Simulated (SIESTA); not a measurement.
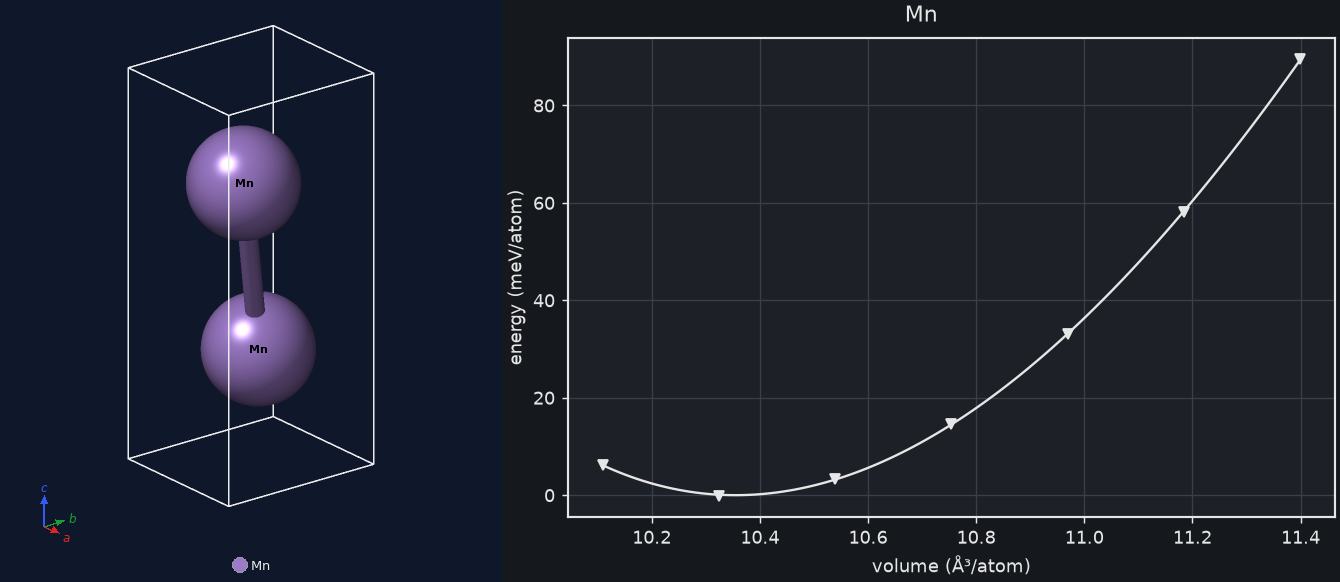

Plotted: energy against volume for Mn, space group P6_3/mmc (No. 194). The conventional cell is drawn beside the plot.

Structure:
```
Mn
1.0
     2.48365    0.00000    0.00000
    -1.24182    2.15090    0.00000
     0.00000    0.00000    4.02620
Mn
2
Cartesian
  0.0000 1.4339 1.0065
  1.2418 0.7170 3.0196
```

Calculation (SIESTA 5.4.2): DFT in numerical atomic orbitals with pseudopotentials, collinear spins; energies at scaled volumes of the given cell, shape and fractions fixed, counted from the fit's minimum, third-order Birch-Murnaghan fit. Level: PBEsol, collinear spin.

| setting | value |
| --- | --- |
| k mesh | 12×12×7 |
| occupations | Fermi–Dirac |
| smearing width | 0.05 eV |
| potentials | PseudoDojo 0.4 standard, converted to PSML, two zetas on semicore shells |
| program settings | basis DZP, mesh cutoff 800 Ry |

From this curve and the settings, what does the calculation give for the pressure at the same points?

The pressure falls from 8.82 GPa at volume 10.11 Å³/atom to −25.56 GPa at 11.40 Å³/atom, and changes sign near 10.36 Å³/atom.

```json
{"volume (Å³/atom)": "10.11", "pressure (GPa)": "8.82"}
{"volume (Å³/atom)": "10.32", "pressure (GPa)": "1.05"}
{"volume (Å³/atom)": "10.54", "pressure (GPa)": "-5.86"}
{"volume (Å³/atom)": "10.75", "pressure (GPa)": "-11.02"}
{"volume (Å³/atom)": "10.97", "pressure (GPa)": "-16.41"}
{"volume (Å³/atom)": "11.18", "pressure (GPa)": "-20.93"}
{"volume (Å³/atom)": "11.40", "pressure (GPa)": "-25.56"}
```

Limits of the calculation: mulliken charges of long orbitals; short basis over semicore shells; the atomic fractions, and in a volume scan the shape, are frozen while scaling, which makes layered, chain and framework solids too stiff.

Cost: the PBEsol equation of state behind this (2 atoms in its input) needed 31 min on one thread of Arm Neoverse V1. The host was shared, so the time is rough.
